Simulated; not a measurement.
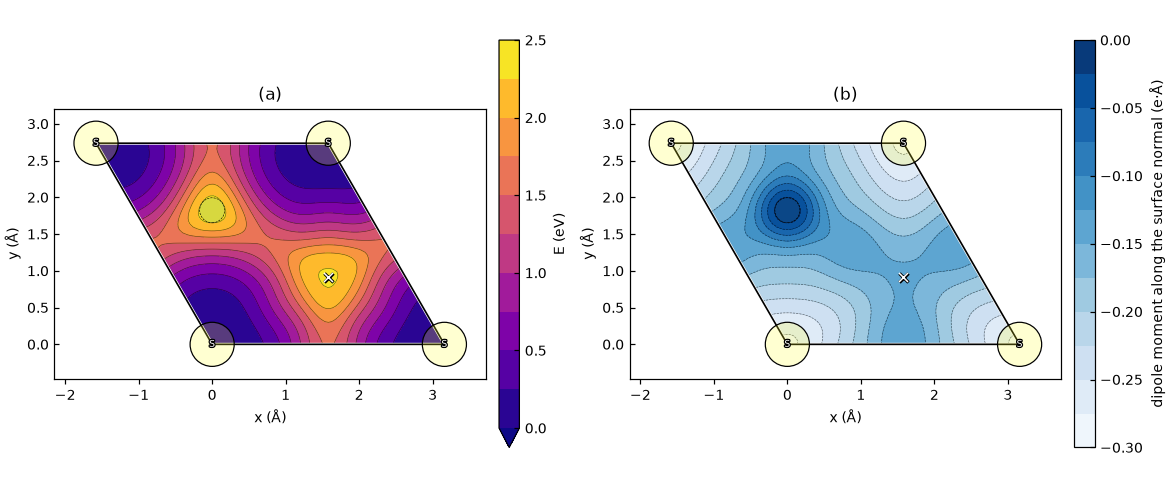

N on a two-dimensional sheet of WS₂ (12 atoms of substrate and one adsorbate in a 2 × 2 cell). N is moved over the surface cell; relaxed at each place: the height of the adsorbate's atoms; substrate rigid; the origin of the map has the adsorbate above S9. Places are given modulo a cell vector. The map is drawn in real space over the plane of the surface. The scan uses a 6 × 6 grid; 9 points were computed and 26 follow by symmetry. At 1 point there is no value. Places are given in fractions of the 1 × 1 surface cell. Energies are in eV, from the lowest grid point. All numbers below come from DFT PBE+D3(BJ), scalar-relativistic, plane waves, PAW. Settings: cutoff 420 eV, k-mesh 6×6×1, gaussian smearing 0.05 eV, spin-polarised.

Panel (a) is the energy and panel (b) the computed dipole moment along the surface normal on the same grid.

Drawn: filled contours, crosses at grid points without a value, labelled circles for the atoms of the top layer and small ones for the second layer, the outline of one cell of the plane. Between grid points the surface is interpolated.

> How does the dipole moment along the surface normal vary over the map, and what is it at the lowest grid point?

It runs from −0.28 e·Å at the top site over a surface S atom, (0/6, 0/6) of the cell vectors to 0.00 e·Å at a threefold hollow over a second-layer W atom, (2/6, 4/6) of the cell vectors. At the lowest grid point, the top site over a surface S atom, (0/6, 0/6) of the cell vectors, it is −0.28 e·Å.

| second ↓, first → | 0/6 | 1/6 | 2/6 | 3/6 | 4/6 | 5/6 |
| --- | --- | --- | --- | --- | --- | --- |
| 5/6 | −0.24 | −0.19 | −0.12 | −0.12 | −0.19 | −0.24 |
| 4/6 | −0.18 | −0.12 | 0.00 | −0.12 | −0.18 | −0.21 |
| 3/6 | −0.13 | −0.12 | −0.12 | −0.13 | −0.16 | −0.16 |
| 2/6 | −0.18 | −0.19 | −0.18 | −0.16 | – | −0.16 |
| 1/6 | −0.24 | −0.24 | −0.21 | −0.16 | −0.16 | −0.21 |
| 0/6 | −0.28 | −0.24 | −0.18 | −0.13 | −0.18 | −0.24 |

PAW datasets: the set soft_1.

The run behind this (13 atoms in its input) took 27 min of wall time on 4 threads of Arm Neoverse V2. Command: `dft run input.yaml --threads 4 --pin off --max-ram 12288MiB --backend cpu --events-out ev --progress --plain --runs-dir out`. The host was shared, so the time is rough. The program was a development build.
